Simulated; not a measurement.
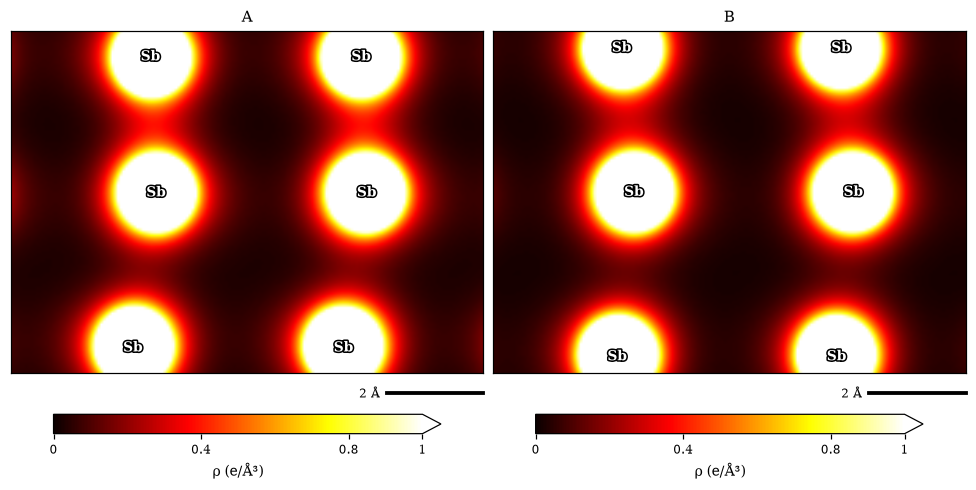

Sb. The valence pseudo-density of two cells that differ in size and shape, on the (101̄) plane of each (indices in the axes of the calculation cell), at one length scale and on one colour scale: B has 33.1 Å³ an atom and A 27.8.

Space group R-3m.

All numbers below come from DFT PBE, scalar-relativistic, plane waves, PAW.

The density is the valence pseudo-density of a PAW calculation; it isn't the true density close to the nuclei.

The larger cell:

```
Sb
1.0
     2.25813    1.30373    3.74400
    -2.25813    1.30373    3.74400
     0.00000   -2.60746    3.74400
Sb
2
Direct
  0.23364 0.23364 0.23364
  0.76636 0.76636 0.76636
```

The smaller cell: a = 4.380 Å, b = 4.380 Å, c = 4.380 Å, α = 57.20°, β = 57.20°, γ = 57.20°.

Q: What does the compression do to the bonding and the properties?

A: From the larger cell to the smaller, the shortest Sb–Sb contact goes from 3.01 to 2.83 Å, and the density at its midpoint from 0.3 to 0.39 e/Å³; the pressure goes from −2.3 to 9 GPa.

Timing: of two timed runs behind this (PBE single point; inputs of 2 atoms), the shorter needed 12 s of wall time and the longer 15 s, on one thread of Arm Neoverse V2. The hosts were shared with other jobs. The program was a development build.
